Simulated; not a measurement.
Run report: HfTe₂, single-point calculation

HfTe₂ (slab, 6 atoms in the cell), computed with DFT, PBE, dispersion d3bj, plane waves, norm-conserving potentials.

The structure derives from a Materials Project entry. The run did not end well. Figures and captions count atoms from 1; the log counts them from 0 in places.

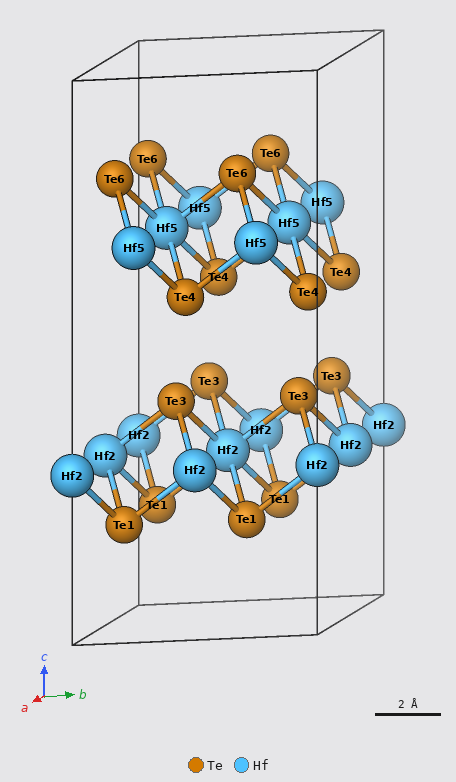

Fig. 1: The structure as given in the input (ball-and-stick view of the 2 × 2 repeat of the cell, with the vacuum cut short, seen slightly off an axis; atoms are numbered from 1 in the order of the input). Near neighbours in the crystal (not all of them lie inside the picture): Te has 3 Hf at 2.88 Å; Hf has 6 Te at 2.88 Å.

What the run reported

| quantity | value |
| --- | --- |
| outcome | stopped at the time limit |
| hardware | 2 threads of Intel Xeon @ 2.50GHz (Skylake/Cascade Lake), 32 GiB of memory available, shared host |
| wall time | 2.1 min (CPU time 4.3 min) |
| peak memory | 0.93 GiB |

Diagnosis

Settings chosen away from the usual ones: hamiltonian.pseudopotentials set to {"kind": "nc"}; basis.ecutwfc set to 400 eV (from 420); kpoints.mp_grid.grid set to [14, 14, 1] (from [9, 9, 1]). The run was cut off by its time limit, so the output is incomplete. Notes on the run: the cutoff is below the recommended one.

Input file
```yaml
crystal:
  lattice:
    - [3.9029809559, 0.0, 0.0]
    - [-1.9514904779, 3.3800806583, 0.0]
    - [0.0, 0.0, 24.6851090997]
  atoms:
    - { symbol: Te, position: [0.6666666667, 0.3333333333, 0.1822961358] }
    - { symbol: Hf, position: [0.0, 0.0, 0.2550637815] }
    - { symbol: Te, position: [0.3333333333, 0.6666666667, 0.3278314273] }
    - { symbol: Te, position: [0.6666666667, 0.8333333333, 0.466781593] }
    - { symbol: Hf, position: [0.0, 0.5, 0.5395492388] }
    - { symbol: Te, position: [0.3333333333, 1.1666666667, 0.6123168846] }
basis:
  ecutwfc: "400 eV"
kpoints:
  mp_grid: { grid: [14, 14, 1] }
hamiltonian:
  xc: pbe
  pseudopotentials: { kind: nc }
  dispersion: d3bj
scf:
  occupations: { method: gaussian, width: 0.1 }
output:
  forces: true
  eigenvalues: true
efield:
  axis: 3
  dipole_correction: true
  ramp_width: 0.04
```

Command:
```bash
dft run input.yaml --threads 2 --pin off --max-ram 6144MiB --backend cpu --events-out ev --progress --plain --runs-dir out
```

Log
```
Warning: basis.ecutwfc = 400 eV is below the records' recommended 1143 eV, and the density's cutoff is lower with it unless basis.ecutrho_ratio is high enough to keep the records' density cutoff: compare with a run at a higher cutoff
Engine: dft, x86_64-unknown-linux-gnu
Pseudopotentials: kind: nc
Pseudopotential: Te, nc, valence charge 16, recommended cutoff 1120 eV (normal), Te.nc.paw
Pseudopotential: Hf, nc, valence charge 26, recommended cutoff 1143 eV (normal), Hf.nc.paw
Functional definition: PBE
  parameter kappa = 0.804
  parameter beta = 0.06672455060314922
  exchange = pbe_x(kappa = kappa, mu = beta*pi^2/3)
  correlation = pbe_c(beta = beta)
Crystal: 6 atoms, lattice volume = 325.656 Å³
Basis set: ecut = 400 eV, 5925 PW (Γ), exchange–correlation on 54×54×324 points (8 copies of the dense FFT grid, shifted against one another)
Bands: 70, of which v1, the nominal top of the filled ones, is band 58 counted from 1 (57 counted from 0)
Symmetry: 2 space group operations
k-points: 57 of 196 (time reversal used)
Non-local potential: Te, projectors of the file, l = 0: 3, l = 1: 3, l = 2: 2, l = 3: 2
Non-local potential: Hf, projectors of the file, l = 0: 2, l = 1: 2, l = 2: 2, l = 3: 2
Initial density: superposition of atomic densities (neutral atoms: chi_scale 0, normalization atom)
Initial wavefunctions: pseudopotential atomic-orbital guess
Functional: x = pbe(κ = 0.804, μ = 0.2195149727645171), c = pbe(β = 0.06672455060314922)
SCF iter   1: F=—  HF=-25373.985927 eV  |F-HF|=—  |Δ(HF+E_count)|=         —  Δρ=8.91e-1  dr2=2.19e3  ethr=3.10e-3  p=-0.000 e·Å  D=-7.67e-5 V/Å  ΔV_dip=0.00 eV  dr2_dipole=2.65e-3  V_vac-E_F(+/−)=-0.49/-0.49 eV  ⟨swp⟩=22.9  Hψ=39882  notcnv=0  defer=1
efield: sawtooth ramp at fractional position 0.8773 (placed from the atoms, in the widest stretch of the axis that holds none; the zero of the levels goes with the place), width 0.0400; the density the first Hamiltonian is built on has a dipole p = -0.000 e·Å; the dipole correction subtracts the counter field D = -7.67e-5 V/Å, which shifts the + side's vacuum level by +0.00 eV against the − side's; the planar-averaged density in the ramp window peaks in size at 1.1e-4 e/Å³
preconditioner: auto → LDOS  [metal: Δε(μ)=0.005 eV  Ē_g=7.498 eV  σ=0.100 eV  W_gap=0.03  n_scr=84 (ndim 8)  ℏωp=15.9 eV  f_vac=0.441  D(μ)=9.06/eV (n_scr^D=70)  β→1.0]
SCF iter   2: F=—  HF=-25112.386528 eV  |F-HF|=—  |Δ(HF+E_count)|=    2.62e2  Δρ=3.98e-1  dr2=6.27e2  ethr=3.10e-3  p=0.000 e·Å  D=2.45e-5 V/Å  ΔV_dip=-0.00 eV  dr2_dipole=6.20e-3  V_vac-E_F(+/−)=5.64/5.64 eV  ⟨swp⟩=7.3  Hψ=20224  notcnv=0  defer=128
SCF iter   3: F=—  HF=-25052.171130 eV  |F-HF|=—  |Δ(HF+E_count)|=    6.02e1  Δρ=7.52e-2  dr2=7.55e0  ethr=3.10e-3  p=0.001 e·Å  D=6.53e-4 V/Å  ΔV_dip=-0.02 eV  dr2_dipole=9.52e-2  V_vac-E_F(+/−)=15.12/15.21 eV  ⟨swp⟩=5.8  Hψ=11455  notcnv=0  defer=261
SCF iter   4: F=—  HF=-25050.772623 eV  |F-HF|=—  |Δ(HF+E_count)|=    1.40e0  Δρ=2.47e-2  dr2=2.07e0  ethr=3.10e-3  p=0.007 e·Å  D=3.63e-3 V/Å  ΔV_dip=-0.09 eV  dr2_dipole=1.35e-2  V_vac-E_F(+/−)=5.63/5.73 eV  ⟨swp⟩=5.3  Hψ=9364  notcnv=0  defer=202
SCF iter   5: F=—  HF=-25051.126405 eV  |F-HF|=—  |Δ(HF+E_count)|=   3.54e-1  Δρ=5.13e-2  dr2=7.28e0  ethr=1.78e-3  p=0.012 e·Å  D=6.43e-3 V/Å  ΔV_dip=-0.16 eV  dr2_dipole=1.61e-3  V_vac-E_F(+/−)=5.48/5.64 eV  ⟨swp⟩=3.2  Hψ=8876  notcnv=0  defer=198  recentre
SCF iter   6: F=—  HF=-25050.666406 eV  |F-HF|=—  |Δ(HF+E_count)|=   4.60e-1  Δρ=1.70e-2  dr2=7.10e-1  ethr=1.78e-3  p=0.005 e·Å  D=2.51e-3 V/Å  ΔV_dip=-0.06 eV  dr2_dipole=5.87e-3  V_vac-E_F(+/−)=5.58/5.64 eV  ⟨swp⟩=3.1  Hψ=7809  notcnv=0  defer=198
SCF iter   7: F=—  HF=-25050.615618 eV  |F-HF|=—  |Δ(HF+E_count)|=   5.08e-2  Δρ=5.03e-3  dr2=6.40e-2  ethr=6.12e-4  p=0.003 e·Å  D=1.41e-3 V/Å  ΔV_dip=-0.03 eV  dr2_dipole=1.04e-4  V_vac-E_F(+/−)=5.60/5.64 eV  ⟨swp⟩=2.5  Hψ=5320  notcnv=0  defer=198
SCF iter   8: F=—  HF=-25050.609901 eV  |F-HF|=—  |Δ(HF+E_count)|=   5.72e-3  Δρ=1.81e-3  dr2=8.51e-3  ethr=5.51e-5  p=0.002 e·Å  D=1.08e-3 V/Å  ΔV_dip=-0.03 eV  dr2_dipole=4.92e-4  V_vac-E_F(+/−)=5.61/5.64 eV  ⟨swp⟩=2.1  Hψ=5564  notcnv=0  defer=198
SCF iter   9: F=—  HF=-25050.609553 eV  |F-HF|=—  |Δ(HF+E_count)|=   3.48e-4  Δρ=4.16e-4  dr2=5.39e-4  ethr=7.34e-6  p=0.001 e·Å  D=4.23e-4 V/Å  ΔV_dip=-0.01 eV  dr2_dipole=5.90e-5  V_vac-E_F(+/−)=5.70/5.72 eV  ⟨swp⟩=2.2  Hψ=5374  notcnv=0  defer=198
SCF iter  10: F=—  HF=-25050.609744 eV  |F-HF|=—  |Δ(HF+E_count)|=   1.91e-4  Δρ=2.64e-4  dr2=1.97e-4  ethr=4.65e-7  p=0.000 e·Å  D=2.69e-4 V/Å  ΔV_dip=-0.01 eV  dr2_dipole=4.54e-6  V_vac-E_F(+/−)=5.72/5.74 eV  ⟨swp⟩=2.8  Hψ=6709  notcnv=0  defer=198
SCF iter  11: F=—  HF=-25050.610618 eV  |F-HF|=—  |Δ(HF+E_count)|=   8.74e-4  Δρ=1.45e-4  dr2=6.04e-5  ethr=1.70e-7  p=0.000 e·Å  D=2.16e-4 V/Å  ΔV_dip=-0.01 eV  dr2_dipole=4.94e-6  V_vac-E_F(+/−)=5.73/5.74 eV  ⟨swp⟩=1.7  Hψ=4759  notcnv=0  defer=198
SCF iter  12: F=—  HF=-25050.557233 eV  |F-HF|=—  |Δ(HF+E_count)|=   5.34e-2  Δρ=2.47e-3  dr2=1.73e-2  ethr=5.21e-8  p=0.000 e·Å  D=1.95e-4 V/Å  ΔV_dip=-0.00 eV  dr2_dipole=2.82e-3  V_vac-E_F(+/−)=5.73/5.74 eV  ⟨swp⟩=4.0  Hψ=11850  notcnv=0  defer=198
SCF iter  13: F=—  HF=-25050.557226 eV  |F-HF|=—  |Δ(HF+E_count)|=   7.83e-6  Δρ=2.46e-3  dr2=1.72e-2  ethr=5.21e-8  p=0.000 e·Å  D=1.90e-4 V/Å  ΔV_dip=-0.00 eV  dr2_dipole=2.84e-3  V_vac-E_F(+/−)=5.73/5.74 eV  ⟨swp⟩=1.4  Hψ=4164  notcnv=0  defer=198
SCF iter  14: F=—  HF=-25050.557168 eV  |F-HF|=—  |Δ(HF+E_count)|=   5.79e-5  Δρ=2.39e-3  dr2=1.63e-2  ethr=5.21e-8  p=0.000 e·Å  D=1.88e-4 V/Å  ΔV_dip=-0.00 eV  dr2_dipole=2.72e-3  V_vac-E_F(+/−)=5.73/5.74 eV  ⟨swp⟩=1.8  Hψ=4421  notcnv=0  defer=198
SCF iter  15: F=—  HF=-25050.557098 eV  |F-HF|=—  |Δ(HF+E_count)|=   7.02e-5  Δρ=2.31e-3  dr2=1.53e-2  ethr=5.21e-8  p=0.000 e·Å  D=1.87e-4 V/Å  ΔV_dip=-0.00 eV  dr2_dipole=2.57e-3  V_vac-E_F(+/−)=5.73/5.74 eV  ⟨swp⟩=1.9  Hψ=4687  notcnv=0  defer=198
SCF iter  16: F=—  HF=-25050.557044 eV  |F-HF|=—  |Δ(HF+E_count)|=   5.32e-5  Δρ=2.25e-3  dr2=1.45e-2  ethr=5.21e-8  p=0.000 e·Å  D=1.83e-4 V/Å  ΔV_dip=-0.00 eV  dr2_dipole=2.46e-3  V_vac-E_F(+/−)=5.73/5.74 eV  ⟨swp⟩=1.8  Hψ=4275  notcnv=0  defer=198
SCF iter  17: F=—  HF=-25050.557099 eV  |F-HF|=—  |Δ(HF+E_count)|=   5.51e-5  Δρ=2.32e-3  dr2=1.54e-2  ethr=5.21e-8  p=0.000 e·Å  D=1.87e-4 V/Å  ΔV_dip=-0.00 eV  dr2_dipole=2.61e-3  V_vac-E_F(+/−)=5.73/5.74 eV  ⟨swp⟩=1.7  Hψ=4393  notcnv=0  defer=198
SCF iter  18: F=—  HF=-25050.557150 eV  |F-HF|=—  |Δ(HF+E_count)|=   5.07e-5  Δρ=2.37e-3  dr2=1.61e-2  ethr=5.21e-8  p=0.000 e·Å  D=1.92e-4 V/Å  ΔV_dip=-0.00 eV  dr2_dipole=2.71e-3  V_vac-E_F(+/−)=5.73/5.74 eV  ⟨swp⟩=1.6  Hψ=4237  notcnv=0  defer=198
SCF iter  19: F=—  HF=-25050.557137 eV  |F-HF|=—  |Δ(HF+E_count)|=   1.31e-5  Δρ=2.36e-3  dr2=1.59e-2  ethr=5.21e-8  p=0.000 e·Å  D=1.87e-4 V/Å  ΔV_dip=-0.00 eV  dr2_dipole=2.65e-3  V_vac-E_F(+/−)=5.73/5.74 eV  ⟨swp⟩=1.6  Hψ=4191  notcnv=0  defer=198
SCF iter  20: F=—  HF=-25050.556903 eV  |F-HF|=—  |Δ(HF+E_count)|=   2.34e-4  Δρ=2.10e-3  dr2=1.27e-2  ethr=5.21e-8  p=0.000 e·Å  D=2.13e-4 V/Å  ΔV_dip=-0.01 eV  dr2_dipole=2.37e-3  V_vac-E_F(+/−)=5.73/5.74 eV  ⟨swp⟩=2.4  Hψ=7040  notcnv=0  defer=198
SCF iter  21: F=—  HF=-25050.556300 eV  |F-HF|=—  |Δ(HF+E_count)|=   6.03e-4  Δρ=1.21e-3  dr2=4.64e-3  ethr=5.21e-8  p=0.000 e·Å  D=2.26e-4 V/Å  ΔV_dip=-0.01 eV  dr2_dipole=1.32e-3  V_vac-E_F(+/−)=5.72/5.73 eV  ⟨swp⟩=3.1  Hψ=8182  notcnv=0  defer=198
SCF iter  22: F=—  HF=-25050.556020 eV  |F-HF|=—  |Δ(HF+E_count)|=   2.80e-4  Δρ=5.13e-4  dr2=9.82e-4  ethr=5.21e-8  p=0.000 e·Å  D=1.64e-4 V/Å  ΔV_dip=-0.00 eV  dr2_dipole=2.76e-4  V_vac-E_F(+/−)=5.71/5.72 eV  ⟨swp⟩=3.1  Hψ=8463  notcnv=0  defer=198
SCF iter  23: F=—  HF=-25050.556006 eV  |F-HF|=—  |Δ(HF+E_count)|=   1.36e-5  Δρ=2.21e-4  dr2=1.17e-4  ethr=5.21e-8  p=0.000 e·Å  D=4.83e-5 V/Å  ΔV_dip=-0.00 eV  dr2_dipole=2.27e-5  V_vac-E_F(+/−)=5.71/5.72 eV  ⟨swp⟩=2.2  Hψ=7149  notcnv=0  defer=198
SCF iter  24: F=—  HF=-25050.556055 eV  |F-HF|=—  |Δ(HF+E_count)|=   4.92e-5  Δρ=1.49e-4  dr2=5.17e-5  ethr=5.21e-8  p=0.000 e·Å  D=1.60e-5 V/Å  ΔV_dip=-0.00 eV  dr2_dipole=4.95e-6  V_vac-E_F(+/−)=5.72/5.73 eV  ⟨swp⟩=2.4  Hψ=5951  notcnv=0  defer=198
SCF iter  25: F=—  HF=-25050.556078 eV  |F-HF|=—  |Δ(HF+E_count)|=   2.29e-5  Δρ=4.84e-5  dr2=4.78e-6  ethr=4.46e-8  p=0.000 e·Å  D=1.13e-6 V/Å  ΔV_dip=-0.00 eV  dr2_dipole=4.80e-10  V_vac-E_F(+/−)=5.73/5.73 eV  ⟨swp⟩=2.0  Hψ=4560  notcnv=0  defer=198
SCF iter  26: F=—  HF=-25050.556083 eV  |F-HF|=—  |Δ(HF+E_count)|=   4.94e-6  Δρ=1.89e-5  dr2=6.81e-7  ethr=4.12e-9  p=-0.000 e·Å  D=-1.89e-7 V/Å  ΔV_dip=0.00 eV  dr2_dipole=1.45e-8  V_vac-E_F(+/−)=5.73/5.74 eV  ⟨swp⟩=3.1  Hψ=7969  notcnv=0  defer=198
```

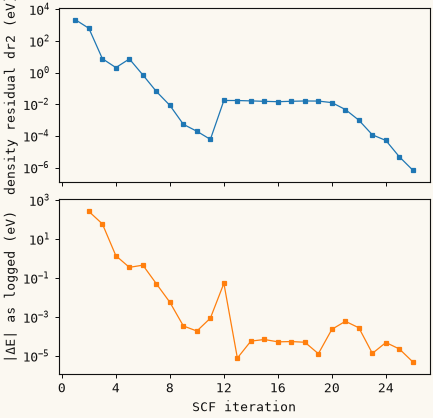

Fig. 2: Convergence of the self-consistent field: density residual dr2 and size of the energy change against the SCF iteration. The run ended after 26 iterations.
